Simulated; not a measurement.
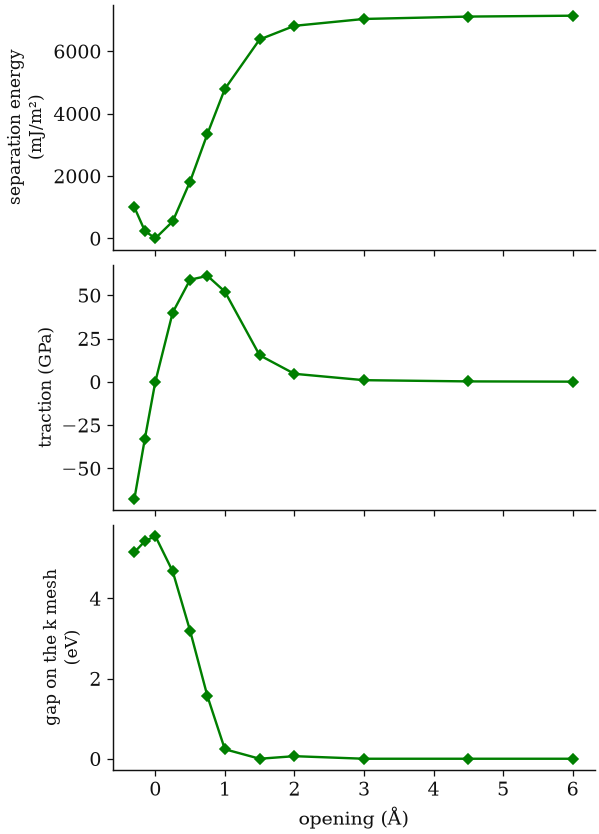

The figure shows the separation energy, traction and gap on the k mesh against opening for SiO₂, space group P6_222 (No. 180).

Cell as given: a = 5.105 Å, b = 5.105 Å, c = 11.169 Å, α = 90.00°, β = 90.00°, γ = 60.00°; 18 atoms.

Computed with an electronic-structure code: rigid opening of a crystal across a plane by lengthening cell vector c along the normal, one cut a cell, unrelaxed, by plane-wave density functional theory with PAW datasets, free energies less that of the undisturbed cell; scalar-relativistic. Level: PBE, no spin polarisation.

- wave cutoff: 420 eV
- k mesh: 5×5×2
- occupations: Gaussian
- smearing width: 0.05 eV
- k shift: (0, 0, 0) (mesh steps)
- start: relaxed
- height of the cut: 0 (fraction of cell vector c)

Tabulate the plotted points.

```csv
opening (Å),separation energy (mJ/m²),traction (GPa),gap on the k mesh (eV)
-0.30,993.5,-67,5.151
-0.15,239.9,-33,5.426
0.00,0.0,0,5.555
0.25,544.1,40,4.674
0.50,1823.2,59,3.194
0.75,3355.0,61,1.557
1.00,4792.1,52,0.237
1.50,6377.3,15,0.000
2.00,6814.7,5,0.064
3.00,7034.6,1,0.000
4.50,7111.0,0,0.000
6.00,7139.5,0,0.000
```

Note: gap closes along the scan on a mesh chosen for the insulator; odd k mesh can miss points on the zone edge.

Cost: 12 of the runs behind this (PBE single point; inputs of 18 atoms) took 4.9 to 45 s of wall time each (median 20 s), on 2 threads of Arm Neoverse V2. Launch command: `dft run input.yaml --threads 2 --pin off --max-ram 5120MiB --backend cpu --events-out ev --progress --plain --runs-dir out`. The hosts were shared with other jobs. The program was a development build.
